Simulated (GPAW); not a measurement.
# SnTe (Fm-3m) in GPAW: notebook

The runs below take SnTe through band structure, equation of state, with PBE, revPBE+D4.

Program: GPAW 26.7.0. These are calculated values, not measurements. Logs are shortened: lines on timing, memory, paths and dates and some standing lists are left out, and cuts for length are marked. The log counts tension as positive stress, the text compression.

**The experiment to reproduce.**

From a printed reference work, textbook, for a bulk crystal of SnTe at 300 K: band gap 0.18 eV (direct).

The results are compared with them further down.

## Step 1: The crystal as given

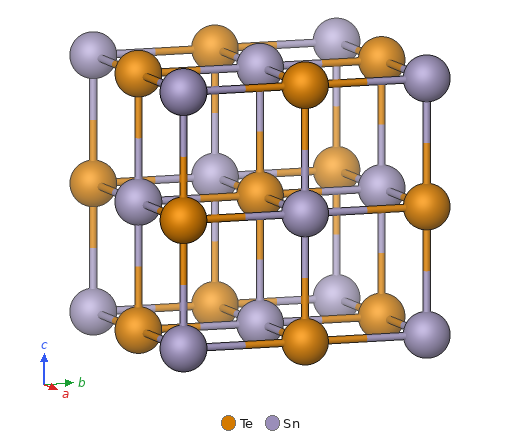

The structure, seen slightly off an axis (tellurium orange, tin purple).

## Step 2: Band structure, PBE

Contents of run.py:

```python
from ase import Atoms
from ase.dft.bandgap import bandgap
from ase.io import write
from gpaw import GPAW

atoms = Atoms(['Te', 'Sn'],
              cell=[[0.0, 3.15085, 3.15085],
                    [3.15085, 0.0, 3.15085],
                    [3.15085, 3.15085, 0.0]],
              scaled_positions=[[0.5, 0.5, 0.5],
                                [0.0, 0.0, 0.0]],
              pbc=True)

calc = GPAW(mode='lcao',
            h=0.16,
            basis='dzp',
            xc='PBE',
            kpts={'size': (6, 6, 6), 'gamma': True},
            occupations={'name': 'fermi-dirac', 'width': 0.05},
            convergence={'density': 1e-05, 'energy': 1e-05},
            maxiter=150,
            txt='gpaw.txt')
atoms.calc = calc
energy = atoms.get_potential_energy()
forces = atoms.get_forces()
calc.write('gs.gpw')
write('result.traj', atoms)
print(f'Energy: {energy:.6f} eV')
print('Forces (eV/A):')
print(forces.round(4))
print('Fermi level:', round(calc.get_fermi_level(), 4), 'eV')
print(f'Gap: {bandgap(calc)[0]:.4f} eV, direct: {bandgap(calc, direct=True)[0]:.4f} eV')

path = atoms.cell.bandpath('GXWKGLUWLK,UX', npoints=80, eps=1e-4)
bs_calc = calc.fixed_density(kpts=path, symmetry='off', txt='bands.txt')
bs = bs_calc.band_structure()
bs.write('bs.json')
print(f'Gap on the path: {bandgap(bs_calc)[0]:.4f} eV')
```

Potentials or basis: GPAW PAW data sets (gpaw-data 1.2.1), lcao:dzp.

On the command line:

```sh
> OMP_NUM_THREADS=1 python run.py
```

gpaw.txt:

```text
__  _  _
 | _ |_)|_||  |
 |__||  | ||/\| - 26.7.0

Input parameters:
  mode=LCAO(),
  basis={'default': 'dzp'},
  convergence={'density': 1e-05, 'energy': 1e-05},
  h=0.16,
  kpts=MonkhorstPack(size=(6, 6, 6), gamma=True),
  maxiter=150,
  occupations=Occupations(name='fermi-dirac', width=0.05),
  xc=XC(name='PBE')

                 Te

       Sn

Atoms  # Å, Bohr magnetons
|   | symbol |        x |        y |        z |    initial magnetic moments |
|---|--------|----------|----------|----------|-----------------------------|
| 0 |     Te | 3.150850 | 3.150850 | 3.150850 | ( 0.0000,  0.0000,  0.0000) |
| 1 |     Sn | 0.000000 | 0.000000 | 0.000000 | ( 0.0000,  0.0000,  0.0000) |

Unit cell  # Å
| periodic |        x |        y |        z |  lengths |    angles |
|----------|----------|----------|----------|----------|-----------|
|      yes | 0.000000 | 3.150850 | 3.150850 | 4.455975 | 60.000000 |
|      yes | 3.150850 | 0.000000 | 3.150850 | 4.455975 | 60.000000 |
|      yes | 3.150850 | 3.150850 | 0.000000 | 4.455975 | 60.000000 |

Number of symmetries: 48
Symmetry operations  # r_c * U_cc + t_c -> r_c
|    | kind |            matrix            |
|----|------|------------------------------|
|  0 |  σ   |  1, 0, 0,  1, 0,-1,  1,-1, 0 |
|  1 |  C2  |  1, 0, 0,  1,-1, 0,  1, 0,-1 |
|  2 |  E   |  1, 0, 0,  0, 1, 0,  0, 0, 1 |
|  3 |  σ   |  1, 0, 0,  0, 0, 1,  0, 1, 0 |
|  4 |  C4  |  1, 0,-1,  1, 0, 0,  1,-1, 0 |
|  5 |  S6  |  1, 0,-1,  1,-1, 0,  1, 0, 0 |
|  6 |  σ   |  1, 0,-1,  0, 1,-1,  0, 0,-1 |
|  7 |  C3  |  1, 0,-1,  0, 0,-1,  0, 1,-1 |
|  8 |  S6  |  1,-1, 0,  1, 0, 0,  1, 0,-1 |
|  9 |  C4  |  1,-1, 0,  1, 0,-1,  1, 0, 0 |
| 10 |  C3  |  1,-1, 0,  0,-1, 1,  0,-1, 0 |
| 11 |  σ   |  1,-1, 0,  0,-1, 0,  0,-1, 1 |
| 12 |  σ   |  0, 1, 0,  1, 0, 0,  0, 0, 1 |
| 13 |  C4  |  0, 1, 0,  0, 1,-1, -1, 1, 0 |
| 14 |  C3  |  0, 1, 0,  0, 0, 1,  1, 0, 0 |
| 15 |  S6  |  0, 1, 0, -1, 1, 0,  0, 1,-1 |
| 16 |  C2  |  0, 1,-1,  1, 0,-1,  0, 0,-1 |
[... 17 lines left out ...]
| 34 |  S4  |  0,-1, 0,  0,-1, 1,  1,-1, 0 |
| 35 |  C2  |  0,-1, 0, -1, 0, 0,  0, 0,-1 |
| 36 |  C2  | -1, 1, 0,  0, 1, 0,  0, 1,-1 |
| 37 |  S6  | -1, 1, 0,  0, 1,-1,  0, 1, 0 |
| 38 |  S4  | -1, 1, 0, -1, 0, 1, -1, 0, 0 |
| 39 |  C3  | -1, 1, 0, -1, 0, 0, -1, 0, 1 |
| 40 |  S6  | -1, 0, 1,  0, 0, 1,  0,-1, 1 |
| 41 |  C2  | -1, 0, 1,  0,-1, 1,  0, 0, 1 |
| 42 |  C3  | -1, 0, 1, -1, 1, 0, -1, 0, 0 |
| 43 |  S4  | -1, 0, 1, -1, 0, 0, -1, 1, 0 |
| 44 |  C2  | -1, 0, 0,  0, 0,-1,  0,-1, 0 |
| 45 |  i   | -1, 0, 0,  0,-1, 0,  0, 0,-1 |
| 46 |  σ   | -1, 0, 0, -1, 1, 0, -1, 0, 1 |
| 47 |  C2  | -1, 0, 0, -1, 0, 1, -1, 1, 0 |

BZ-sampling:
  Number of BZ points: 216
  Number of IBZ points: 16

  Monkhorst-Pack size: [6, 6, 6]
  Monkhorst-Pack shift: [0.08333333333333333, 0.08333333333333333, 0.08333333333333333]

K-points  # in reciprocal-cell coordinates
|     |                                coordinates |     weight |
|-----|--------------------------------------------|------------|
|   0 | (  0.00000000,   0.00000000,   0.00000000) | 0.00462963 |
|   1 | (  0.16666667,   0.16666667,   0.00000000) | 0.02777778 |
|   2 | (  0.16666667,   0.16666667,   0.16666667) | 0.03703704 |
[... 261 lines left out ...]
      File: <dir>
      Number of radial functions: 5
      Number of spherical harmonics: 13
        l=0, rc=6.2500 Bohr: 5s-sz confined orbital
        l=1, rc=8.0156 Bohr: 5p-sz confined orbital
        l=0, rc=3.5469 Bohr: 5s-dz split-valence wave
        l=1, rc=4.6875 Bohr: 5p-dz split-valence wave
        l=2, rc=8.0156 Bohr: d-type Gaussian polarization
      Number of RI-basis functions 0

  Sn:
    name:    Tin
    Z:       50.0
    valence: 14
    core:    36
    charge:  0.0  # [|e|]
    compensation charges:
      type: gauss
      rc: 0.38  # [Å]
      lmax: 2
    cutoffs:
      filter: 2.23  # [Å]
      core: 2.35  # [Å]
    projectors
    | kind |    occ | energy [eV] | rcut [Å] |
    |------|--------|-------------|----------|
    |   5s |  2.000 |     -10.538 |    1.201 |
    |   5p |  2.000 |      -3.696 |    1.270 |
    |   4d | 10.000 |     -25.845 |    1.185 |
    |    s |        |      16.674 |    1.201 |
    |    p |        |      23.515 |    1.270 |
    |    d |        |       1.367 |    1.185 |

    LCAO basis set for Sn:
      Name: dzp
      File: <dir>
      Number of radial functions: 7
      Number of spherical harmonics: 23
        l=0, rc=7.1250 Bohr: 5s-sz confined orbital
        l=1, rc=9.5469 Bohr: 5p-sz confined orbital
        l=2, rc=4.0625 Bohr: 4d-sz confined orbital
        l=0, rc=4.1250 Bohr: 5s-dz split-valence wave
        l=1, rc=5.6719 Bohr: 5p-dz split-valence wave
        l=2, rc=2.5938 Bohr: 4d-dz split-valence wave
        l=2, rc=9.5469 Bohr: d-type Gaussian polarization
      Number of RI-basis functions 0

Reference energy: -352801.376741  # eV

eigensolver:
  <gpaw.new.lcao.eigensolver.LCAOEigensolver object at 0x754694f95a90>
density mixing:
  MSR1-Mixer
  Pratt-step length: 0.05
  Maximum mixing coefficient: 0.75
  Old densities: 10
  SVD Regularization: 0.005
  Good broyden scale: 1.0
  Trust region scale: 1.0
  Backstep threshold: 4.0
  History deletion threshold: 6.0
  Fourier metric: weight=20.0, sigma=0.015

occupation numbers:
  Fermi-Dirac:
    width: 0.0500  # eV

FastPoissonSolver using
    Stencil: 12*3+1=37 point O(h^6) finite-difference Laplacian
    FFT axes: [np.int64(0), np.int64(1), np.int64(2)]
    FST axes: []

xc functional:
  name: PBE with 2 nearest neighbor stencil
interpolation: tri-quintic # 5. degree polynomial

convergence criteria:
[... 6 lines left out ...]
|iter     | |      energy | eigst |  dens |
|---------|-|-------------|-------|-------|
|iter:   1| |   -7.269744 |      c|       |
|iter:   2| |   -7.262492 |      c| -1.59 |
|iter:   3| |   -7.219777 |      c| -1.61 |
|iter:   4| |   -7.218310 |      c| -2.22 |
|iter:   5| |   -7.218217 |      c| -2.79 |
|iter:   6| |   -7.218214c|      c| -3.51 |
|iter:   7| |   -7.218214c|      c| -4.00 |
|iter:   8| |   -7.218214c|      c| -5.37c|

Converged in 8 steps
Energy contributions relative to reference atoms: (reference = -352801.376741)

Energy contributions:
  Kinetic:          22.613888
  Coulomb:         -21.733874
  Zero:              0.081119
  External:          0.000000
  Xc:               -8.178048
  Entropy:          -0.002598
  Spinorbit:         0.000000
  ----------------------------
  Free energy:      -7.219513
  Extrapolated:     -7.218214

dipole moment: (-21.386150, -21.386150, -21.386150)  # |e|*Ang

Fermi level: 6.617
Eigenvalues  # (at kpt = [0.000, 0.000, 0.000])
| band index |      eig [eV] | occ [0-2] |
|------------|---------------|-----------|
|          0 |       -15.420 |     2.000 |
|        ... |               |           |
|          2 |       -15.411 |     2.000 |
|          3 |       -15.411 |     2.000 |
|          4 |       -15.410 |     2.000 |
|          5 |        -6.308 |     2.000 |
|          6 |         1.804 |     2.000 |
|          7 |         4.377 |     2.000 |
|          8 |         4.377 |     2.000 |
|          9 |         4.377 |     2.000 |
|         10 |         9.987 |     0.000 |
|         11 |         9.987 |     0.000 |
|         12 |         9.987 |     0.000 |

Gap: 0.038 eV
Transition (v -> c):
  (s=0, k=15, n=9, [0.50, 0.50, 0.50]) -> (s=0, k=15, n=10, [0.50, 0.50, 0.50])
No difference between direct/indirect transitions

Forces  # eV/Ang
|       x |        y |        z |
|---------|----------|----------|
| 0.00000 |  0.00000 | -0.00000 |  # Te   0
| 0.00000 | -0.00000 | -0.00000 |  # Sn   1

# Writing to gs.gpw (mode='')
```

bands.txt:

```text
convergence criteria:
- Maximum integral of absolute [eigenst]ate change: 4e-08 eV^2 / valence electron
maximum number of iterations: 150

SCF iterations
|iter     | |      energy | eigst |  dens |
|---------|-|-------------|-------|-------|
|iter:   1| |             |      c|       |
[... 80 lines left out ...]
         [0.43055556, 0.43055556, 0.63888889],
         [0.41666667, 0.41666667, 0.66666667],
         [0.40277778, 0.40277778, 0.69444444],
         [0.38888889, 0.38888889, 0.72222222],
         [0.375     , 0.375     , 0.75      ],
         [0.625     , 0.25      , 0.625     ],
         [0.59375   , 0.1875    , 0.59375   ],
         [0.5625    , 0.125     , 0.5625    ],
         [0.53125   , 0.0625    , 0.53125   ],
         [0.5       , 0.        , 0.5       ]])),
  maxiter=150,
  occupations=Occupations(name='fermi-dirac', width=0.05),
  symmetry=Symmetry(point_group=False, time_reversal=False),
  xc=XC(name='PBE')
```

Wall time 36 s (1 thread of Intel Xeon 6975P-C (Granite Rapids), shared host); peak memory 0.23 GiB.

What came out:

* Free energy: -7.2195 eV
* Band gap on the k mesh: 0.04 eV, direct
* Band gap along the path: 0.04 eV, direct

Levels at the corners of the path, in eV from the valence-band top:
```
point  band 6  band 7  band 8  band 9  band 10  band 11  band 12
    Γ  -12.91   -4.80   -2.22   -2.22    -2.22     3.39     3.39
    X  -11.32   -6.58   -5.71   -3.85    -3.85     5.00     5.00
    W  -11.23   -7.48   -4.95   -4.95    -0.93     0.79     5.18
    K  -11.28   -7.54   -5.31   -3.36    -2.81     3.00     3.24
    Γ  -12.91   -4.80   -2.22   -2.22    -2.22     3.39     3.39
    L  -11.62   -8.46   -1.93   -1.93     0.00     0.04     0.30
    U  -11.28   -7.54   -5.31   -3.36    -2.81     3.00     3.24
    W  -11.23   -7.48   -4.95   -4.95    -0.93     0.79     5.18
    L  -11.62   -8.46   -1.93   -1.93     0.00     0.04     0.30
    K  -11.28   -7.54   -5.31   -3.36    -2.81     3.00     3.24
    U  -11.28   -7.54   -5.31   -3.36    -2.81     3.00     3.24
    X  -11.32   -6.58   -5.71   -3.85    -3.85     5.00     5.00
```

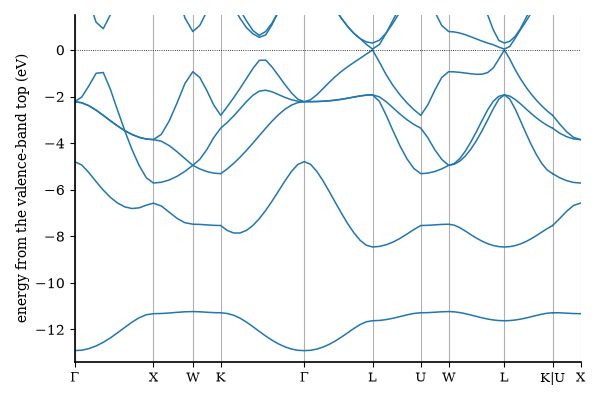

Bands along the path. Deeper bands lie below the picture.

Caveat: the real-space grid adds noise to forces; spin-orbit coupling is left out, which moves the levels of the heavy elements; the basis of atomic orbitals isn't converged, which shifts pressures, moduli and gaps.

## Step 3: Equation of state, revPBE+D4

Contents of run.py:

```python
from ase.calculators.mixing import SumCalculator
from ase.eos import EquationOfState
from ase.io import Trajectory
from ase.spacegroup import crystal
from ase.units import GPa
from dftd4.ase import DFTD4
from gpaw import GPAW, PW

# Te 4b
# Sn 4a
atoms = crystal(['Te', 'Sn'],
                basis=[[0.5, 0.0, 0.0],
                       [0.0, 0.0, 0.0]],
                spacegroup=225, setting=1,  # Fm-3m
                cellpar=[6.3017, 6.3017, 6.3017, 90.0, 90.0, 90.0],
                primitive_cell=True)

traj = Trajectory('eos.traj', 'w')
volumes, energies = [], []
for x in [0.94, 0.96, 0.98, 1.0, 1.02, 1.04, 1.06]:
    a = atoms.copy()
    a.set_cell(atoms.cell * x**(1 / 3), scale_atoms=True)
    calc = GPAW(mode=PW(600),
                xc='revPBE',
                kpts={'size': (6, 6, 6), 'gamma': True},
                occupations={'name': 'fermi-dirac', 'width': 0.05},
                nbands=19,
                convergence={'density': 1e-05, 'energy': 1e-05},
                maxiter=150,
                txt=f'eos-{x:.2f}.txt')
    a.calc = SumCalculator([calc, DFTD4(method='revpbe')])
    energies.append(a.get_potential_energy())
    volumes.append(a.get_volume())
    p = -a.get_stress()[:3].mean() / GPa
    calc.write(f'eos-{x:.2f}.gpw')
    traj.write(a)
    print(f'{x:.2f} {volumes[-1]:10.4f} A^3 {energies[-1]:14.6f} eV {p:9.3f} GPa', flush=True)

v0, e0, B = EquationOfState(volumes, energies, eos='birchmurnaghan').fit()
print(f'V0 = {v0:.4f} A^3, E0 = {e0:.6f} eV, B0 = {B / GPa:.2f} GPa')
```

Potentials or basis: the program's PAW data sets (release 1.2.1) made for this functional, pw.

On the command line:

```sh
> OMP_NUM_THREADS=1 python run.py
```

Wall time 49 s (1 thread of Intel Xeon 6975P-C (Granite Rapids), shared host); peak memory 0.23 GiB.

Results (log left out):

- Equilibrium volume: 30.95 Å³/atom
- Bulk modulus: 46 GPa
- Pressure derivative of the bulk modulus: 5.9

Energy against volume, from the lowest point:
```
volume (Å³/atom)  energy (meV/atom)
          29.404              12.04
          30.030               3.82
          30.656               0.00
          31.281               0.05
          31.907               3.52
          32.532               9.97
          33.158              18.83
```

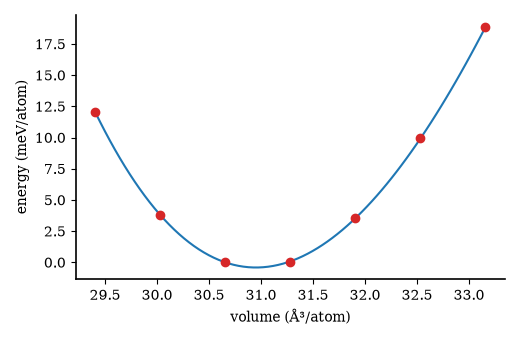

Energy against volume with the fitted curve.

(Continued in part 2 of 2.)
